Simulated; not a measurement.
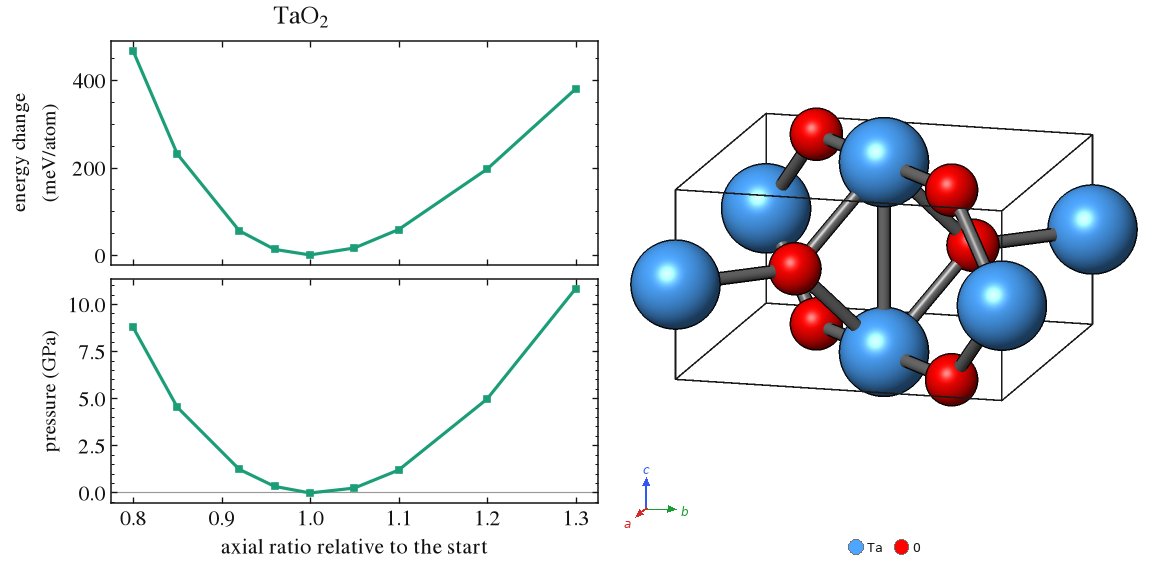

Figure. Energy change and pressure against relative axial ratio for TaO₂, space group P4_2/mnm (No. 136). The cell is drawn beside the plot.

The energy change is 467 meV/atom at relative axial ratio 0.80 and 380 meV/atom at 1.30; the lowest computed point is at relative axial ratio 1.00 (0 meV/atom), and no other minimum shows. The pressure goes from 8.8 GPa at relative axial ratio 0.80 to 10.8 GPa at 1.30, not monotonically, with a low of 0.0 GPa at 1.00.

Calculation: deformation of a crystal at fixed volume, lengths along the axis scaled against those across it, fractional coordinates fixed, by plane-wave density functional theory with PAW datasets, free energies less that of the undisturbed cell, pressure positive in compression; scalar-relativistic. Level: PBEsol, no spin polarisation.

wave cutoff 420 eV; k mesh 12×12×18; occupations Gaussian; smearing width 0.15 eV; k shift (0, 0, 0) (mesh steps); start relaxed; path tetragonal; axis direction (0, 0, 1) (Cartesian unit vector).

Starting cell:
```yaml
crystal:
  lattice:
    - [4.95094, 0.00000, 0.00000]
    - [0.00000, 4.95094, 0.00000]
    - [0.00000, 0.00000, 2.85082]
  atoms:
    - { symbol: Ta, position: [0.00000, 0.00000, 0.50000] }
    - { symbol: Ta, position: [0.50000, 0.50000, 0.00000] }
    - { symbol: O, position: [0.71344, 0.28656, 0.50000] }
    - { symbol: O, position: [0.28656, 0.71344, 0.50000] }
    - { symbol: O, position: [0.21344, 0.21344, 0.00000] }
    - { symbol: O, position: [0.78656, 0.78656, 0.00000] }
```

Caveats: the atomic fractions, and in a volume scan the shape, are frozen while scaling, which makes layered, chain and framework solids too stiff.

Time and hardware: 9 of the runs behind this (PBEsol single point; inputs of 6 atoms) took 12 to 18 s of wall time each (median 13 s), on one thread of Intel Xeon 6975P-C (Granite Rapids). Launch command: `dft run input.yaml --threads 1 --pin off --max-ram 2560MiB --backend cpu --events-out ev --progress --plain --runs-dir out`. The hosts were shared, and the program was a development build.
